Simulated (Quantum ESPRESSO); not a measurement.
Geometry relaxation of WSi₂ (part 2 of 2)

WSi₂ (I4/mmm, 3 atoms in the cell); Kohn-Sham DFT of a periodic cell, PBEsol, GBRV 1.5 PBEsol, no spin polarisation (Quantum ESPRESSO 7.5); cutoff 761.92 eV, 7×7×7 k-mesh, fermi-dirac of 0.05 eV. The structure derives from an entry of the Crystallography Open Database.

Geometry of the input (Å; fractional positions):
```
-1.6069  1.6069  3.9150
1.6069  -1.6069  3.9150
1.6069  1.6069  -3.9150
W  0.0000  0.0000  0.0000
Si 0.6653  0.6653  -0.0000
Si 0.3347  0.3347  0.0000
```

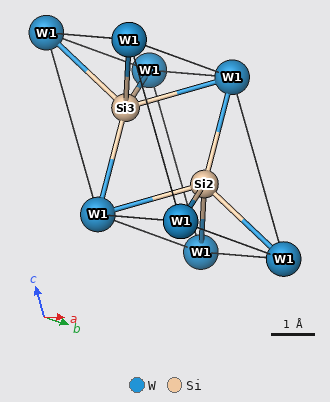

Figure 1. The geometry at step 1 of the log (ball-and-stick view of the reduced cell, seen at an oblique angle; atoms are numbered from 1 in the order of the input).

## The program's output, continued
```
          k =-0.0000 0.4024-0.0000 (  1923 PWs)   bands (ev):

   -57.1927 -21.5613 -21.4470 -21.4146   3.8438   9.8845  10.8646  12.6424
    14.0448  14.6222  14.7964  18.1041  18.8912  20.4670  21.7247  22.3126
    23.8580  24.5976

          k = 0.2012 0.6037-0.0000 (  1929 PWs)   bands (ev):

   -57.1887 -21.6288 -21.4475 -21.4377   5.5648   8.3886  10.4509  12.6826
    13.5303  14.0439  14.8504  19.0371  19.4495  19.4975  21.1938  21.7471
    23.9229  23.9656

          k = 0.4024 0.8049-0.0000 (  1932 PWs)   bands (ev):

   -57.1856 -21.6160 -21.5359 -21.4310   7.3146   7.6491   9.9843  12.4678
    13.6048  13.7688  14.2056  18.1840  18.3478  19.4572  21.2485  23.0857
    24.1590  25.3715

          k = 0.0000 0.0000 0.3304 (  1926 PWs)   bands (ev):

   -57.1973 -21.4697 -21.4278 -21.4278   3.4623   7.4760  12.9465  14.2502
    14.5290  14.5290  17.3548  17.8766  17.8766  18.3984  21.1041  23.1126
    23.7468  23.7468

          k =-0.0000-0.2012 0.4130 (  1929 PWs)   bands (ev):

   -57.1958 -21.4704 -21.4671 -21.4241   4.2281   7.0037  12.1666  13.8362
    14.6686  14.8708  16.2890  17.1832  18.4153  19.8266  21.3389  23.7057
    23.9490  24.0459

          k =-0.0000 1.0061-0.0826 (  1940 PWs)   bands (ev):

   -57.1926 -21.5619 -21.4572 -21.4153   5.4619   7.2185   9.9254  13.8960
    14.3836  14.5113  16.3470  17.4887  19.0010  19.6013  21.7067  22.2417
    23.0699  24.2332

          k =-1.2073-0.2012-0.0826 (  1940 PWs)   bands (ev):

   -57.1944 -21.4674 -21.4643 -21.4638   4.9813   6.6410  12.2088  12.5027
    15.1428  15.1573  15.8678  16.6336  18.1632  21.4701  22.1642  22.8754
    22.9814  24.0113

          k = 0.0000 0.8049-0.0000 (  1939 PWs)   bands (ev):

   -57.1901 -21.6347 -21.4457 -21.4080   6.7188   7.1474   8.9536  13.4901
    13.9153  14.1301  16.2657  18.4698  19.2090  20.3257  20.9822  20.9985
    23.3236  24.5851

          k = 0.2012 1.0061-0.0000 (  1939 PWs)   bands (ev):

   -57.1912 -21.5568 -21.4556 -21.4527   5.9055   7.1735  10.1438  12.8878
    14.3838  14.6475  16.0623  17.1763  18.5994  20.0344  20.7063  23.4391
    24.3817  24.9973

          k =-0.0000-0.0000 0.4955 (  1934 PWs)   bands (ev):

   -57.1972 -21.4756 -21.4282 -21.4282   4.4693   6.0258  12.7865  14.0888
    15.3980  15.3980  16.5916  16.5916  17.4165  20.1660  22.3988  22.4560
    24.6800  24.9079

          k =-0.0000 1.2073-0.0000 (  1930 PWs)   bands (ev):

   -57.1958 -21.4708 -21.4698 -21.4243   5.0498   5.9698  12.0311  13.6517
    15.2385  15.6088  16.2337  16.2917  17.9182  21.5774  21.7118  22.1925
    24.2742  24.3164

     the Fermi energy is    16.5669 ev

!    total energy              =    -178.26486045 Ry
     estimated scf accuracy    <          3.2E-10 Ry
     smearing contrib. (-TS)   =      -0.00016984 Ry
     internal energy E=F+TS    =    -178.26469061 Ry

     The total energy is F=E-TS. E is the sum of the following terms:
     one-electron contribution =     -30.19311881 Ry
     hartree contribution      =      27.15017920 Ry
     xc contribution           =     -49.94458875 Ry
     ewald contribution        =    -125.27716226 Ry

     convergence has been achieved in   8 iterations

     negative rho (up, down):  6.694E-02 0.000E+00

     Forces acting on atoms (cartesian axes, Ry/au):

     atom    1 type  1   force =     0.00000000    0.00000000    0.00000000
     atom    2 type  2   force =    -0.00000000   -0.00000000   -0.00040772
     atom    3 type  2   force =     0.00000000   -0.00000000    0.00040772

     Total force =     0.000577     Total SCF correction =     0.000011

     Computing stress (Cartesian axis) and pressure

     negative rho (up, down):  6.694E-02 0.000E+00
          total   stress  (Ry/bohr**3)                   (kbar)     P=      -19.43
  -0.00013532  -0.00000000  -0.00000000          -19.91       -0.00       -0.00
   0.00000000  -0.00013532  -0.00000000            0.00      -19.91       -0.00
   0.00000000   0.00000000  -0.00012553            0.00        0.00      -18.47

     BFGS Geometry Optimization
     Energy error            =      3.3E-07 Ry
     Gradient error          =      4.1E-04 Ry/Bohr

     number of scf cycles    =   1
     number of bfgs steps    =   0

     energy             new  =    -178.2648604482 Ry

     new trust radius        =       0.0004077207 bohr
     new conv_thr            =       0.0000000006 Ry

ATOMIC_POSITIONS (bohr)
W                0.0000000000        0.0000000000       -0.0000000000
Si              -0.0000000000       -0.0000000000        9.8436149671
Si               0.0000000000        0.0000000000        4.9527516161

     NEW-OLD atomic charge density approx. for the potential

     negative rho (up, down):  6.694E-02 0.000E+00

     Self-consistent Calculation

     iteration #  1     ecut=    56.00 Ry     beta= 0.50
     Davidson diagonalization with overlap
     ethr =  1.00E-06,  avg # of iterations =  2.0

     Threshold (ethr) on eigenvalues was too large:
     Diagonalizing with lowered threshold

     Davidson diagonalization with overlap
     ethr =  7.96E-11,  avg # of iterations =  3.3

     negative rho (up, down):  6.694E-02 0.000E+00

     total energy              =    -178.26486070 Ry
     estimated scf accuracy    <       0.00000002 Ry

     iteration #  2     ecut=    56.00 Ry     beta= 0.50
     Davidson diagonalization with overlap
     ethr =  9.42E-11,  avg # of iterations =  2.0

     negative rho (up, down):  6.694E-02 0.000E+00

     total energy              =    -178.26486071 Ry
     estimated scf accuracy    <       0.00000001 Ry

     iteration #  3     ecut=    56.00 Ry     beta= 0.50
     Davidson diagonalization with overlap
     ethr =  5.54E-11,  avg # of iterations =  1.8

     negative rho (up, down):  6.694E-02 0.000E+00

     End of self-consistent calculation

          k = 0.0000 0.0000 0.0000 (  1905 PWs)   bands (ev):

   -57.1975 -21.4590 -21.4272 -21.4272   2.5589   9.7710  12.9113  13.2826
    13.7915  13.7915  17.2475  19.3893  19.5521  19.7167  19.7167  21.2393
    22.3347  22.3347

          k = 0.2012 0.2012 0.0000 (  1932 PWs)   bands (ev):

   -57.1946 -21.4668 -21.4626 -21.4513   3.2094  10.3269  11.7585  12.4800
    13.4435  14.8706  14.9369  19.0281  20.1272  20.1739  20.7503  20.9622
    23.3451  23.6614

          k = 0.4024 0.4024 0.0000 (  1930 PWs)   bands (ev):

   -57.1882 -21.5487 -21.5414 -21.4345   4.9542  10.5903  10.7290  11.0739
    13.4302  13.9965  14.4476  19.0277  20.0173  20.3773  20.8405  21.0205
    21.8282  24.0797

          k = 0.6037 0.6037 0.0000 (  1944 PWs)   bands (ev):

   -57.1832 -21.6076 -21.6040 -21.4216   6.8139   9.7561  10.1202  11.1093
    12.5479  13.5401  14.7296  18.9344  19.6157  19.7483  20.5794  20.8443
    21.9142  25.0160

          k = 0.2012 0.0000 0.0826 (  1928 PWs)   bands (ev):

   -57.1960 -21.4690 -21.4559 -21.4234   2.9461   9.7777  11.9887  13.2371
    14.0461  14.0990  16.1358  18.4088  18.9704  20.5419  20.9058  21.5463
    22.5054  23.5180

          k = 0.4024 0.2012 0.0826 (  1921 PWs)   bands (ev):

   -57.1914 -21.5565 -21.4552 -21.4434   4.1849   9.8739  11.0620  12.6303
    13.1290  14.2320  14.7332  19.0060  19.3362  20.5135  20.9645  22.3891
    22.6988  24.0585

          k = 0.6037 0.4024 0.0826 (  1930 PWs)   bands (ev):

   -57.1857 -21.6162 -21.5359 -21.4287   6.1990   8.9416  10.1986  12.2626
    13.4549  13.7120  14.2438  18.4852  19.1283  19.6649  21.0356  21.6746
    22.8161  24.5814

          k = 0.8049 0.6037 0.0826 (  1944 PWs)   bands (ev):

   -57.1832 -21.6064 -21.6052 -21.4224   7.2109   8.7192  10.6405  11.3967
    12.5726  13.5599  14.3843  18.2308  18.9432  20.1219  21.0893  21.6985
    23.0640  23.7648

          k = 0.4024 0.0000 0.1652 (  1934 PWs)   bands (ev):

   -57.1928 -21.5617 -21.4489 -21.4149   4.0519   9.2458  11.1020  12.5495
    14.1733  14.4189  15.2224  17.9720  18.9408  20.8151  21.2491  22.2362
    23.8792  25.4149

          k = 0.6037 0.2012 0.1652 (  1934 PWs)   bands (ev):

   -57.1888 -21.6290 -21.4477 -21.4383   5.7363   8.0599  10.9854  11.8574
    13.8063  14.2360  14.7979  18.6957  19.2482  20.2539  21.2139  21.4522
    23.9537  25.3980

          k = 0.8049 0.4024 0.1652 (  1929 PWs)   bands (ev):

   -57.1857 -21.6162 -21.5361 -21.4305   7.0306   7.7901  10.3142  12.3793
    13.1464  14.1497  14.4625  17.2016  18.5972  20.1658  21.2870  22.5915
    24.1771  25.2025

          k = 0.2012-0.2012 0.1652 (  1928 PWs)   bands (ev):

   -57.1946 -21.4671 -21.4628 -21.4537   3.4304   9.3524  12.4141  12.7508
    13.6644  14.1248  15.3238  18.7445  19.2977  20.1284  21.2429  22.0101
    23.2150  23.8401

          k = 0.6037 0.0000 0.2478 (  1944 PWs)   bands (ev):

   -57.1902 -21.6348 -21.4432 -21.4081   5.7120   7.6396  10.9253  11.8379
    13.9206  13.9208  15.9884  19.0099  19.6947  20.0966  21.1740  21.8940
    23.4442  23.6807

          k = 0.8049 0.2012 0.2478 (  1936 PWs)   bands (ev):

   -57.1888 -21.6291 -21.4478 -21.4397   6.2170   7.5727  10.5075  12.1059
    13.7857  14.1637  15.4502  17.9721  19.1435  20.1830  21.3914  22.0837
    23.9317  25.1788

          k = 1.0061 0.4024 0.2478 (  1936 PWs)   bands (ev):

   -57.1882 -21.5480 -21.5426 -21.4385   5.6759   8.5356  11.0537  11.9216
    13.6373  14.1020  14.4117  17.9411  18.1912  20.6044  22.0092  22.7488
    23.1969  24.9522

          k = 0.2012-0.4024 0.2478 (  1926 PWs)   bands (ev):

   -57.1914 -21.5568 -21.4555 -21.4466   4.5839   8.8921  11.0663  12.7776
    13.7039  14.1122  14.7202  18.6204  19.1244  20.4240  21.2871  22.2564
    23.5306  24.8912

          k = 0.4024 0.4024 0.1652 (  1918 PWs)   bands (ev):

   -57.1882 -21.5485 -21.5418 -21.4357   5.1435   9.5416  10.8247  12.3277
    13.2234  13.9305  14.0207  19.0974  19.3572  20.1861  21.0669  21.7510
    22.0907  24.9895

          k = 0.6037 0.6037 0.1652 (  1929 PWs)   bands (ev):

   -57.1832 -21.6071 -21.6044 -21.4217   6.9336   9.4228   9.8953  11.4134
    12.9161  13.8164  14.5397  17.8255  19.2449  19.4752  20.8893  21.4957
    22.9542  24.9028

          k =-0.0000-0.0000 0.1652 (  1929 PWs)   bands (ev):

   -57.1974 -21.4623 -21.4274 -21.4274   2.7910   8.9466  13.1708  13.6334
    13.9789  13.9789  17.2797  18.4164  19.1025  19.1025  19.9794  22.3825
    22.7989  22.7989

          k = 0.6037 0.4024 0.2478 (  1928 PWs)   bands (ev):

   -57.1857 -21.6162 -21.5360 -21.4295   6.5184   8.2862  10.5197  12.5344
    12.8997  14.1123  14.3583  17.3239  19.2352  20.0038  20.5630  22.8872
    23.6416  24.6710

          k = 0.8049 0.6037 0.2478 (  1926 PWs)   bands (ev):

   -57.1832 -21.6061 -21.6055 -21.4221   7.1558   8.8089  10.2603  11.2544
    13.6690  13.9167  14.0496  16.9969  19.1264  19.9433  21.0885  21.3637
    23.5131  25.7426

          k = 0.0000-0.2012 0.2478 (  1936 PWs)   bands (ev):

   -57.1960 -21.4697 -21.4609 -21.4238   3.3928   8.4540  12.4214  13.5597
    14.1790  14.3487  16.2236  17.8557  18.8379  19.5834  20.8894  23.1810
    23.4227  23.4272

          k =-0.0000-0.4024 0.3304 (  1933 PWs)   bands (ev):

   -57.1928 -21.5620 -21.4534 -21.4152   4.6456   8.2480  10.4737  13.4293
    14.0705  14.3504  15.8520  17.8695  19.6569  19.7501  20.5838  23.0311
    23.3690  25.5433

          k = 0.2012-0.2012 0.3304 (  1925 PWs)   bands (ev):

   -57.1945 -21.4677 -21.4635 -21.4592   4.0659   7.9491  12.2925  13.0892
    14.2467  14.2686  15.5289  17.9476  18.7361  20.2188  21.9958  22.0603
    24.1653  24.9251

          k =-0.0000 0.8049-0.1652 (  1935 PWs)   bands (ev):

   -57.1902 -21.6349 -21.4448 -21.4082   6.2999   7.2789   9.6479  12.9933
    13.8994  13.9202  16.2643  18.9318  19.5969  19.6334  21.1089  22.2579
    22.2890  24.4385

          k =-1.2073-0.4024-0.1652 (  1934 PWs)   bands (ev):

   -57.1913 -21.5570 -21.4559 -21.4507   5.3063   7.8670  10.4395  12.9304
    14.0282  14.5062  15.5002  17.7074  18.6926  20.1917  21.3344  22.4638
    24.5102  25.5157

          k =-0.0000 0.6037-0.0826 (  1941 PWs)   bands (ev):

   -57.1902 -21.6347 -21.4420 -21.4080   5.3782   8.0586  10.7570  12.1958
    13.9628  14.0090  15.5773  18.9429  19.5324  20.0063  20.7158  22.6353
    23.2778  24.7895

          k = 0.2012 0.8049-0.0826 (  1932 PWs)   bands (ev):

   -57.1888 -21.6292 -21.4479 -21.4409   6.8194   7.2764   9.4226  13.1582
    13.6287  14.1260  15.6152  18.3294  18.8440  19.5703  20.5263  22.9194
    24.0014  25.3170

          k =-1.0061-0.4024-0.0826 (  1926 PWs)   bands (ev):

   -57.1882 -21.5475 -21.5434 -21.4408   6.3846   7.7269  11.0149  11.2530
    14.0624  14.2141  15.3405  17.4033  17.8560  19.4393  22.5099  23.6009
    24.2018  25.8444

          k =-0.0000 0.4024-0.0000 (  1923 PWs)   bands (ev):

   -57.1928 -21.5615 -21.4469 -21.4148   3.8441   9.8851  10.8638  12.6413
    14.0454  14.6228  14.7952  18.1031  18.8913  20.4673  21.7252  22.3137
    23.8571  24.5992

          k = 0.2012 0.6037-0.0000 (  1929 PWs)   bands (ev):

   -57.1888 -21.6290 -21.4477 -21.4377   5.5650   8.3894  10.4498  12.6818
    13.5305  14.0431  14.8512  19.0372  19.4496  19.4974  21.1941  21.7474
    23.9223  23.9666

          k = 0.4024 0.8049-0.0000 (  1932 PWs)   bands (ev):

   -57.1857 -21.6162 -21.5361 -21.4309   7.3137   7.6500   9.9843  12.4683
    13.6047  13.7680  14.2061  18.1840  18.3484  19.4571  21.2473  23.0870
    24.1584  25.3712

          k = 0.0000 0.0000 0.3304 (  1926 PWs)   bands (ev):

   -57.1974 -21.4696 -21.4280 -21.4280   3.4625   7.4753  12.9459  14.2511
    14.5295  14.5295  17.3539  17.8763  17.8763  18.3985  21.1052  23.1120
    23.7464  23.7464

          k =-0.0000-0.2012 0.4130 (  1929 PWs)   bands (ev):

   -57.1959 -21.4705 -21.4671 -21.4243   4.2284   7.0029  12.1666  13.8369
    14.6687  14.8709  16.2884  17.1831  18.4155  19.8264  21.3387  23.7061
    23.9484  24.0459

          k =-0.0000 1.0061-0.0826 (  1940 PWs)   bands (ev):

   -57.1927 -21.5621 -21.4571 -21.4155   5.4626   7.2172   9.9259  13.8962
    14.3828  14.5113  16.3469  17.4887  19.0019  19.6002  21.7064  22.2423
    23.0697  24.2338

          k =-1.2073-0.2012-0.0826 (  1940 PWs)   bands (ev):

   -57.1945 -21.4676 -21.4643 -21.4640   4.9819   6.6399  12.2087  12.5036
    15.1428  15.1571  15.8676  16.6339  18.1633  21.4696  22.1643  22.8750
    22.9813  24.0111

          k = 0.0000 0.8049-0.0000 (  1939 PWs)   bands (ev):

   -57.1902 -21.6349 -21.4456 -21.4082   6.7198   7.1474   8.9527  13.4898
    13.9142  14.1302  16.2659  18.4700  19.2082  20.3270  20.9819  20.9989
    23.3231  24.5861

          k = 0.2012 1.0061-0.0000 (  1939 PWs)   bands (ev):

   -57.1913 -21.5570 -21.4558 -21.4527   5.9066   7.1719  10.1443  12.8879
    14.3833  14.6473  16.0625  17.1767  18.5997  20.0350  20.7048  23.4392
    24.3813  24.9979

          k =-0.0000-0.0000 0.4955 (  1934 PWs)   bands (ev):

   -57.1973 -21.4755 -21.4284 -21.4284   4.4698   6.0249  12.7859  14.0900
    15.3984  15.3984  16.5916  16.5916  17.4156  20.1660  22.3987  22.4573
    24.6773  24.9070

          k =-0.0000 1.2073-0.0000 (  1930 PWs)   bands (ev):

   -57.1959 -21.4707 -21.4700 -21.4245   5.0509   5.9682  12.0312  13.6524
    15.2383  15.6087  16.2335  16.2921  17.9183  21.5768  21.7124  22.1910
    24.2747  24.3172

     the Fermi energy is    16.5671 ev

!    total energy              =    -178.26486071 Ry
     estimated scf accuracy    <          2.6E-10 Ry
     smearing contrib. (-TS)   =      -0.00016960 Ry
     internal energy E=F+TS    =    -178.26469111 Ry

     The total energy is F=E-TS. E is the sum of the following terms:
     one-electron contribution =     -30.19557684 Ry
     hartree contribution      =      27.15148715 Ry
     xc contribution           =     -49.94465041 Ry
     ewald contribution        =    -125.27595101 Ry

     convergence has been achieved in   3 iterations

     negative rho (up, down):  6.694E-02 0.000E+00

     Forces acting on atoms (cartesian axes, Ry/au):

     atom    1 type  1   force =     0.00000000    0.00000000   -0.00000000
     atom    2 type  2   force =    -0.00000000   -0.00000000   -0.00023153
     atom    3 type  2   force =    -0.00000000   -0.00000000    0.00023153

     Total force =     0.000327     Total SCF correction =     0.000006

     Computing stress (Cartesian axis) and pressure

     negative rho (up, down):  6.694E-02 0.000E+00
          total   stress  (Ry/bohr**3)                   (kbar)     P=      -19.37
  -0.00013502  -0.00000000   0.00000000          -19.86       -0.00        0.00
  -0.00000000  -0.00013502   0.00000000           -0.00      -19.86        0.00
  -0.00000000  -0.00000000  -0.00012502           -0.00       -0.00      -18.39

     Energy error            =      2.6E-07 Ry
     Gradient error          =      2.3E-04 Ry/Bohr

     bfgs converged in   2 scf cycles and   1 bfgs steps
     (criteria: energy <  1.0E-05 Ry, force <  4.0E-04 Ry/Bohr)

     End of BFGS Geometry Optimization

     Final energy             =    -178.2648607095 Ry

     File ./tmp/pwscf.bfgs deleted, as requested
Begin final coordinates

ATOMIC_POSITIONS (bohr)
W                0.0000000000        0.0000000000       -0.0000000000
Si              -0.0000000000       -0.0000000000        9.8436149671
Si               0.0000000000        0.0000000000        4.9527516161
End final coordinates

=------------------------------------------------------------------------------=
   JOB DONE.
=------------------------------------------------------------------------------=
```

## Trajectory as extended XYZ (Å, eV, eV/Å), 2 frames, from step=0 to step=1
```
3
Lattice="-1.6069 1.6069 3.9150 1.6069 -1.6069 3.9150 1.6069 1.6069 -3.9150" Properties=species:S:1:pos:R:3:forces:R:3 step=0 energy=-2425.41699
W     0.0000    0.0000    0.0000    0.0000   0.0000   0.0000
Si    0.0000    0.0000    5.2092    0.0000   0.0000  -0.0105
Si    0.0000    0.0000    2.6207    0.0000   0.0000   0.0105
3
Lattice="-1.6069 1.6069 3.9150 1.6069 -1.6069 3.9150 1.6069 1.6069 -3.9150" Properties=species:S:1:pos:R:3:forces:R:3 step=1 energy=-2425.41699
W     0.0000    0.0000    0.0000    0.0000   0.0000   0.0000
Si    0.0000    0.0000    5.2090    0.0000   0.0000  -0.0060
Si    0.0000    0.0000    2.6209    0.0000   0.0000   0.0060
```

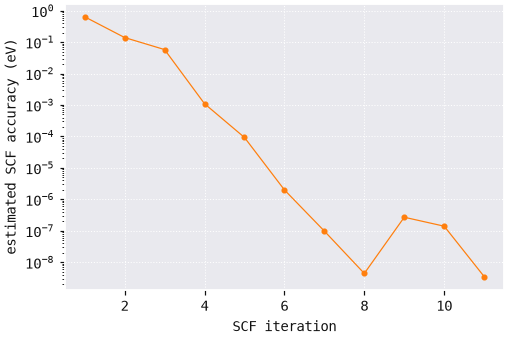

Figure 2. Convergence of the self-consistent field: estimated SCF accuracy against the iteration. The field takes 11 iterations in all.

Timing: the PBEsol relaxation behind this (3 atoms in its input) took 60 s of wall time on 2 MPI ranks of Intel Xeon at 2.7 GHz. Launch command: `OMP_NUM_THREADS=1 mpirun -n 2 pw.x -nk 2 -in pw.in > pw.out`. The host was shared with other jobs.
